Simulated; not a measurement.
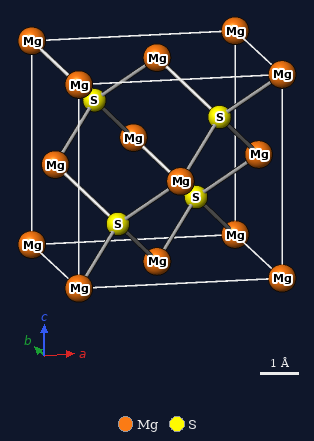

Phonons of crystalline MgS relaxed at 1 GPa, space group F-43m (No. 216), at the zone centre. A ball-and-stick model of the conventional cell (4 times the calculation's cell), seen slightly off an axis. Lengths and directions refer to the drawn axes.

The calculation used an electronic-structure code, DFT PBEsol, scalar-relativistic, plane waves, PAW.

The input:
```yaml
crystal:
  lattice:
    - [0.0, 2.8100711192, 2.8100711192]
    - [2.8100711192, 0.0, 2.8100711192]
    - [2.8100711192, 2.8100711192, 0.0]
  atoms:
    - { symbol: Mg, position: [0.0, 0.0, 0.0] }
    - { symbol: S, position: [0.75, 0.75, 0.75] }
basis:
  ecutwfc: 420
kpoints:
  mp_grid: { grid: [8, 8, 8] }
hamiltonian:
  xc: pbesol
scf:
  occupations: { method: fixed }
output:
  eigenvalues: true
phonons:
  method: dfpt
  dielectric: true
  rigid_motions: translations
  eigenvectors: true
```

Command:
```bash
dft run input.yaml --threads 1 --pin off --max-ram 1228MiB --backend cpu --events-out ev --progress --plain --runs-dir out
```

Frequencies are those without the non-analytic (LO–TO) term.

> List the optical modes.

The calculation's cell holds 2 atoms, so there are 3 optical modes, in 1 level. The optical modes span T₂. No level is unstable.

| level | symmetry | frequency (cm⁻¹) | activity |
| --- | --- | --- | --- |
| 1 | T₂ | 341 | infrared- and Raman-active |

The modes drawn as arrows (one member of each degenerate set):

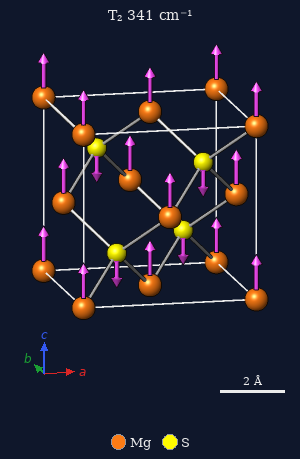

Run time: the PBEsol phonon run behind this took 70 s of wall time on one thread (processor not recorded). The program was a development build.
